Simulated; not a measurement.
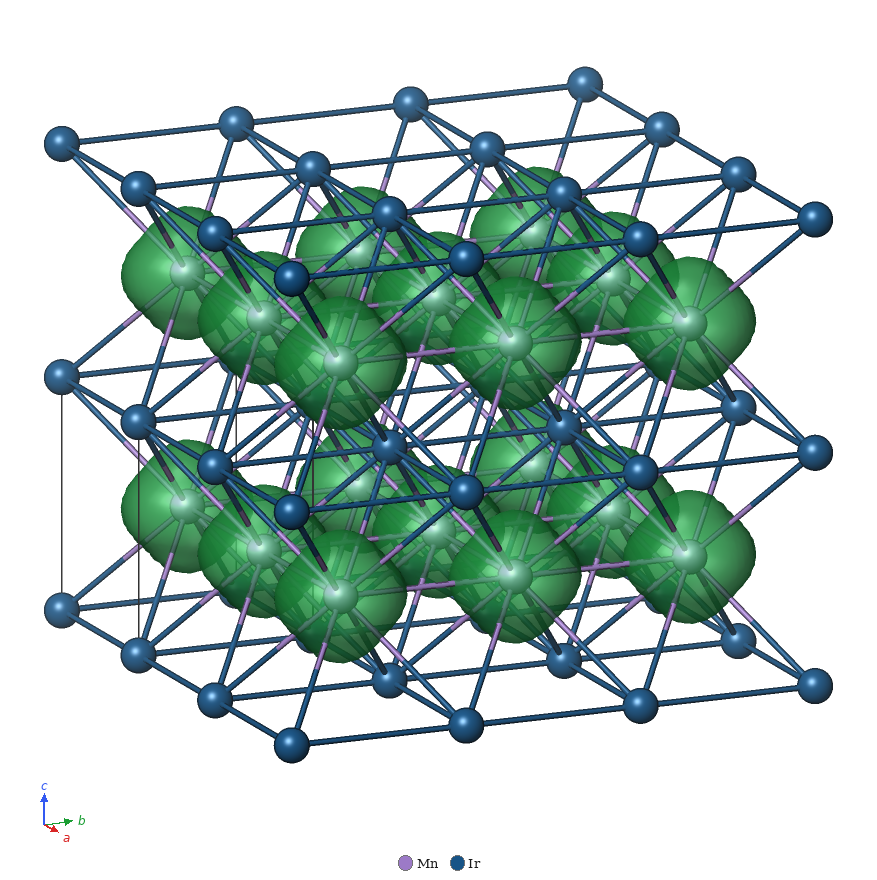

*MnIr. Isosurface of the spin density (up minus down) at +0.15 e/Å³ (green), seen slightly off an axis. Sticks mark near contacts.*

Space group P4/mmm; spin-polarised.

These are results of an electronic-structure code, DFT PBE, scalar-relativistic, plane waves, PAW, not measurements.

The density is the valence pseudo-density of a PAW calculation; it isn't the true density close to the nuclei.

### Which atoms carry the moments, and with what signs?

The spin density sits on Mn: +2.9 μB in one cell of 2 atoms: parallel moments, as they must be, since the calculation's own cell holds one magnetic site. The cell of the calculation (2 atoms) carries 2.9 μB of net spin moment.

Time and hardware: a run of the PBE cell relaxation behind this took 7.9 min of wall time on one thread of AMD EPYC (Zen 3). Shared host; development build.
